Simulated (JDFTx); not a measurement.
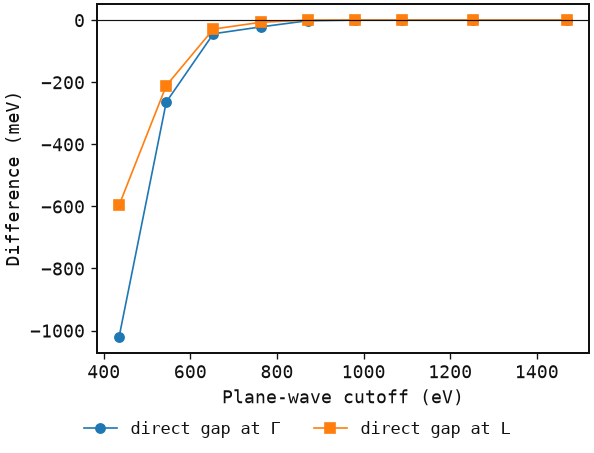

Gaps of zincblende GaN, space group F-43m, 2 atoms in the primitive cell (cubic a = 4.507 Å) as the plane-wave cutoff is raised, all else fixed. The plot shows differences from the last run. The cell is at 11 GPa in BLYP. Method: BLYP, SPMS-PBE-1.0, no spin polarisation, no spin-orbit coupling, 10×10×10 k mesh, Fermi-Dirac smearing of 0.05 eV (JDFTx 1.7.0 (patched build)).

Question: Which plane-wave cutoff is enough for 10 meV?

Answer: The direct gap at Γ starts −1020 meV from the last run and stays within 10 meV of it from 870.8 eV on. The direct gap at L starts −596 meV from the last run and stays within 10 meV of it from 761.9 eV on.

| plane-wave cutoff | direct gap at Γ (eV) | direct gap at L (eV) |
| --- | --- | --- |
| 435.4 eV | 0.800 | 5.028 |
| 544.2 eV | 1.556 | 5.413 |
| 653.1 eV | 1.776 | 5.595 |
| 761.9 eV | 1.798 | 5.617 |
| 870.8 eV | 1.818 | 5.624 |
| 979.6 eV | 1.820 | 5.624 |
| 1088 eV | 1.820 | 5.624 |
| 1252 eV | 1.820 | 5.624 |
| 1469 eV | 1.820 | 5.624 |

The empty levels aren't tightly converged. The potentials were made for another functional. LDA, GGA and most meta-GGA functionals understate gaps. The usual form of GaN is wurtzite.

Timing: 9 timed runs behind this took 14 to 72 s of wall time each (median 28 s), on one thread of Arm Neoverse V2. Launch command: `jdftx -c 1 -i GaN.in -o GaN.out`. The hosts were shared with other jobs, which can slow a run.
